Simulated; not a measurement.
```yaml
crystal:
  lattice:
    - [6.25301, 0.00000, 0.00000]
    - [-3.12650, 5.41526, 0.00000]
    - [0.00000, 0.00000, 24.38195]
  atoms:
    - { symbol: Nb, position: [0.16667, 0.33333, 0.32811] }
    - { symbol: Nb, position: [0.16667, 0.83333, 0.32811] }
    - { symbol: Nb, position: [0.66667, 0.33333, 0.32811] }
    - { symbol: Nb, position: [0.66667, 0.83333, 0.32811] }
    - { symbol: N, position: [0.33333, 0.16667, 0.38046] }
    - { symbol: N, position: [0.33333, 0.66667, 0.38046] }
    - { symbol: N, position: [0.83333, 0.16667, 0.38046] }
    - { symbol: N, position: [0.83333, 0.66667, 0.38046] }
    - { symbol: Nb, position: [0.50000, 0.50000, 0.43281] }
    - { symbol: Nb, position: [0.50000, 0.00000, 0.43281] }
    - { symbol: Nb, position: [0.00000, 0.50000, 0.43281] }
    - { symbol: Nb, position: [0.00000, 0.00000, 0.43281] }
    - { symbol: N, position: [0.65827, 0.33874, 0.48392] }
    - { symbol: N, position: [0.65471, 0.81292, 0.48370] }
    - { symbol: N, position: [0.18781, 0.34506, 0.48377] }
    - { symbol: N, position: [0.16944, 0.83257, 0.48448] }
    - { symbol: Nb, position: [0.85092, 0.65501, 0.54473] }
    - { symbol: Nb, position: [0.84079, 0.16082, 0.52842] }
    - { symbol: Nb, position: [0.34910, 0.65272, 0.54978] }
    - { symbol: Nb, position: [0.34447, 0.15064, 0.54628] }
    - { symbol: N, position: [0.01388, 0.49916, 0.57958] }
    - { symbol: N, position: [0.00825, 0.99135, 0.57621] }
    - { symbol: N, position: [0.51059, 0.49089, 0.58205] }
    - { symbol: N, position: [0.50213, 0.98723, 0.57973] }
    - { symbol: B, position: [0.97819, 0.48785, 0.74135] }
    - { symbol: Cl, position: [0.97901, 0.76751, 0.73921] }
    - { symbol: Cl, position: [0.25794, 0.48824, 0.74119] }
    - { symbol: Cl, position: [0.69966, 0.20837, 0.74354] }
```

Not relaxed (largest force component 1.5 eV/Å).

Method: DFT PBE, scalar-relativistic, plane waves, PAW.

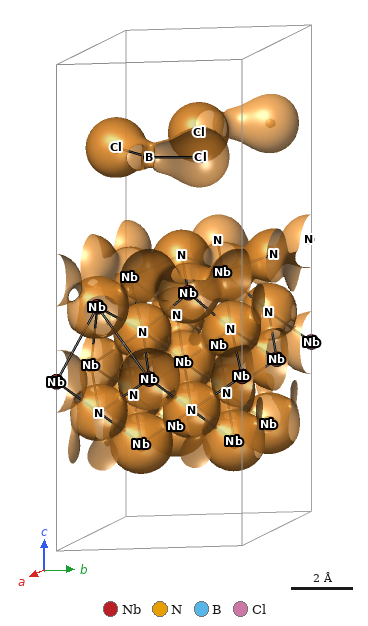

Nb₁₂BN₁₂Cl₃ (slab). Isosurface of the valence pseudo-density at 0.5 e/Å³ (orange), seen slightly off an axis. Sticks mark near contacts.

The density is the valence pseudo-density of a PAW calculation; it isn't the true density close to the nuclei.

> What does this surface tell about the bonding?

At this value the density is joined into sheets; it holds about 75 % of the electrons treated as valence (semicore included). It bridges the sampled B–Cl (1.75 Å), Nb–N (1.92 Å) and Nb–N (1.96 Å) contacts, where the density stays above the isovalue. It is pinched off along the sampled Nb–Nb (2.90 Å) contacts. On the grid the lowest density along these lines, outside the cores, is 1.1 e/Å³ (B–Cl, 1.75 Å), 1.1 e/Å³ (Nb–N, 1.92 Å), 0.3 e/Å³ (Nb–Nb, 2.90 Å) and 1 e/Å³ (Nb–N, 1.96 Å).

> Does the calculation give a band gap?

It has no gap at the Fermi level in this calculation.

Timing: the PBE single point behind this (28 atoms in its input) took 20 s of wall time on 4 threads of Intel Xeon 6975P-C (Granite Rapids), with a peak memory of 2.8 GiB. Command: `dft run input.yaml --threads 4 --pin off --max-ram 10240MiB --backend cpu --events-out ev --progress --plain --runs-dir out`. The host was shared, so the time is rough. The program was a development build.
